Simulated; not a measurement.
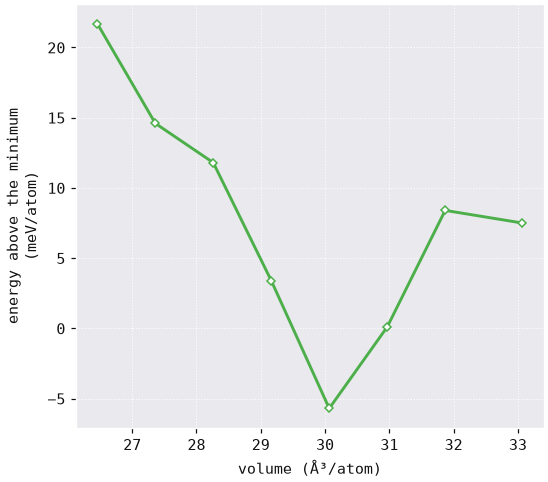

The picture above shows the energy above the minimum against volume.

How it was computed, with an electronic-structure code: third-order Birch-Murnaghan fit to density functional energies at scaled volumes of the given relaxed cell, shape and atoms relaxed at each volume (as far as symmetry leaves them free); energies count from the fitted minimum; plane waves with PAW datasets, Γ-centred k mesh. Level: PBE with D3(BJ), no spin polarisation.

**For which of these solids was it computed?**
A. TlCl, Pm-3m (No. 221)
B. Li, Im-3m (No. 229)
C. Cl, Cmce (No. 64)

A, TlCl: energy above the minimum from −5.7 meV/atom to 21.7 meV/atom, V0 30.64 Å³/atom, B0 15.8 GPa. The others give: Cl, energy above the minimum from 0.0 meV/atom to 13.3 meV/atom, V0 27.15 Å³/atom, B0 7.52 GPa; Li, energy above the minimum from 0.0 meV/atom to 15.1 meV/atom, V0 18.33 Å³/atom, B0 15.7 GPa.

For Cl, limits of the calculation: lies under the reference phase in this functional.

For TlCl, limits of the calculation: poor fit; pressure derivative unusual.

Timing: 24 of the runs behind this needed 1.4 to 76 s of wall time each (median 3.7 s), on one thread of Arm Neoverse V1. The hosts were shared, so the times are rough. The program was a development build.
